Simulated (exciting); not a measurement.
# Sb: 7 runs along one coordinate

System: Sb (1 atom in the cell).
Method: Kohn-Sham DFT of a periodic cell, PBEsol, all-electron LAPW+lo, shipped species files, no spin polarisation (exciting sodium).

The 7 runs differ only in the geometry, by an even scaling of the cell at fixed fractional positions. The structure derives from a Materials Project entry.

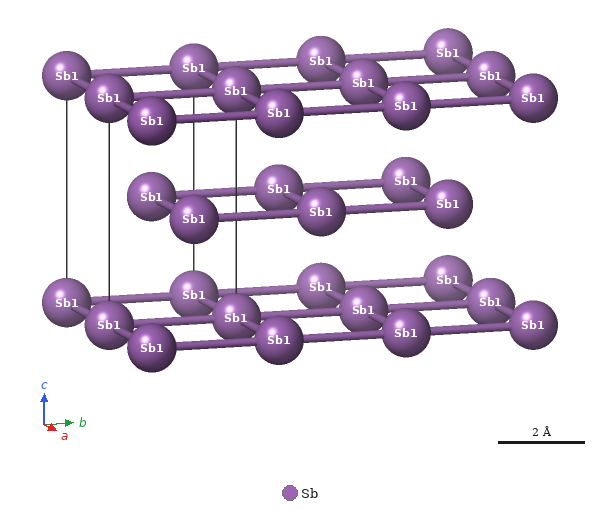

Figure 1. The structure of run 4 (ball-and-stick view of the cell 2 times as large as that of the calculation, set on its symmetry axes, repeated 2 × 3 × 1, seen slightly off an axis; atoms are numbered from 1 in the order of the input).

### Input of run 4
```
<input>
  <title>Sb</title>
  <structure speciespath="./" tshift="false">
    <crystal scale="1">
      <basevect>-2.979229170526 2.979229170526 5.124820902004</basevect>
      <basevect>2.979229170526 -2.979229170526 5.124820902004</basevect>
      <basevect>2.979229170526 2.979229170526 -5.124820902004</basevect>
    </crystal>
    <species speciesfile="Sb.xml" rmt="2.3">
      <atom coord="0.000000000000 0.000000000000 0.000000000000"/>
    </species>
  </structure>
  <groundstate do="fromscratch" ngridk="12 12 12" rgkmax="9" gmaxvr="14" lmaxapw="10" lmaxmat="10" lmaxvr="8" xctype="GGA_PBE_SOL" stype="Fermi Dirac" swidth="0.00183747" nempty="8" ValenceRelativity="iora*" epsengy="1e-05" epspot="1e-05" maxscl="60" tforce="true" outputlevel="normal"/>
  <properties>
    <chargedensityplot>
      <plot3d>
        <box grid="18 18 18">
          <origin coord="0 0 0"/>
          <point coord="1 0 0"/>
          <point coord="0 1 0"/>
          <point coord="0 0 1"/>
        </box>
      </plot3d>
    </chargedensityplot>
    <elfplot>
      <plot3d>
        <box grid="18 18 18">
          <origin coord="0 0 0"/>
          <point coord="1 0 0"/>
          <point coord="0 1 0"/>
          <point coord="0 0 1"/>
        </box>
      </plot3d>
    </elfplot>
    <exccplot>
      <plot3d>
        <box grid="18 18 18">
          <origin coord="0 0 0"/>
          <point coord="1 0 0"/>
          <point coord="0 1 0"/>
          <point coord="0 0 1"/>
        </box>
      </plot3d>
    </exccplot>
  </properties>
</input>
```

Command:
```bash
OMP_NUM_THREADS=1 exciting_smp
```

Lattice vectors (Å) and fractional positions of run 4:
```
  -1.576540    1.576540    2.711938
   1.576540   -1.576540    2.711938
   1.576540    1.576540   -2.711938
Sb  0.000000  0.000000  0.000000
```

Run 5 has the same physical settings and fractional positions; its lattice vectors (Å) are:
```
  -1.586981    1.586981    2.729899
   1.586981   -1.586981    2.729899
   1.586981    1.586981   -2.729899
```

### Results, with one run withheld

```csv
run,volume per atom (Å³),"free energy per atom, from the lowest run given (meV)"
1,25.344,10.41
2,25.883,2.72
3,26.423,0.00
4,26.962,2.24
5,27.501,?
6,28.040,18.44
7,28.580,31.98
```

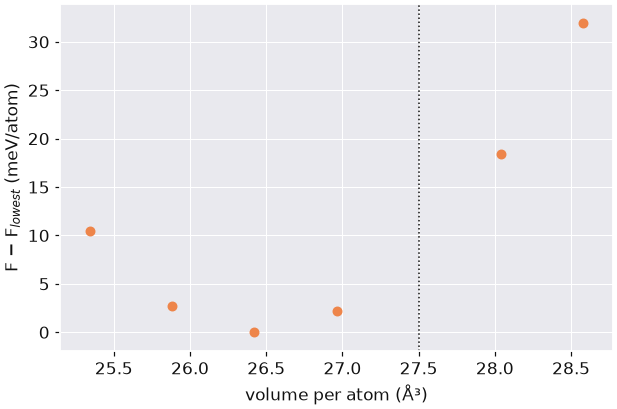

Figure 2. Free energy per atom of the runs given; the dotted line marks run 5.

Fit the runs given and predict run 5.

A cubic polynomial in V^(−2/3) (the Birch–Murnaghan form), fitted to the 6 runs given, misses them by at most 0.09 meV per atom. With x = V^(−2/3) − 0.11157 Å⁻², it reads F = 1.2727 − 2160.8 x + 9.8577e+05 x² + 2.2883e+05 x³ (meV per atom). At run 5 it gives 8.43 meV per atom, and the run itself gives 8.54. The fit has its minimum at 26.443 Å³ per atom, where V d²F/dV² gives 67.4 GPa. Cell shape and fractional positions are held, so this is the stiffness under even scaling; the relaxed bulk modulus wasn't computed.

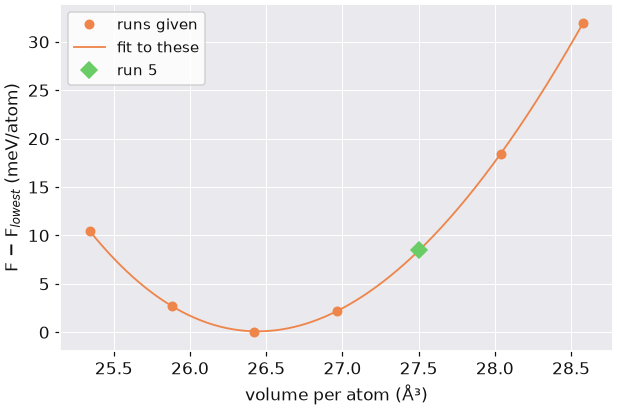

Figure 3. The fit and the withheld run.

### Some lines of the output (run 5)
```
[...]
 DOS at Fermi energy (states/Ha/cell)       :        18.80896696
 Absolute change in total energy   (target) :  0.835004E-04  ( 0.100000E-04)
 Total energy                               :     -6480.82303387
 Fermi energy                               :         0.27653510
 DOS at Fermi energy (states/Ha/cell)       :        18.80898473
 Absolute change in total energy   (target) :  0.267263E-04  ( 0.100000E-04)
 Total energy                               :     -6480.82303874
 DOS at Fermi energy (states/Ha/cell)       :        18.80897824
 Absolute change in total energy   (target) :  0.487127E-05  ( 0.100000E-04)
 Total energy                               :     -6480.82303780
 DOS at Fermi energy (states/Ha/cell)       :        18.80897901
 Absolute change in total energy   (target) :  0.939601E-06  ( 0.100000E-04)
 Total energy                               :     -6480.82303855
 DOS at Fermi energy (states/Ha/cell)       :        18.80897860
```

Wall times: PBEsol equation of state (6 runs), 72 s to 2 min each; PBEsol single point, 1.8 min. They ran on one thread of Arm Neoverse V1. This isn't a like-for-like benchmark. The hosts were shared, so the times are rough.
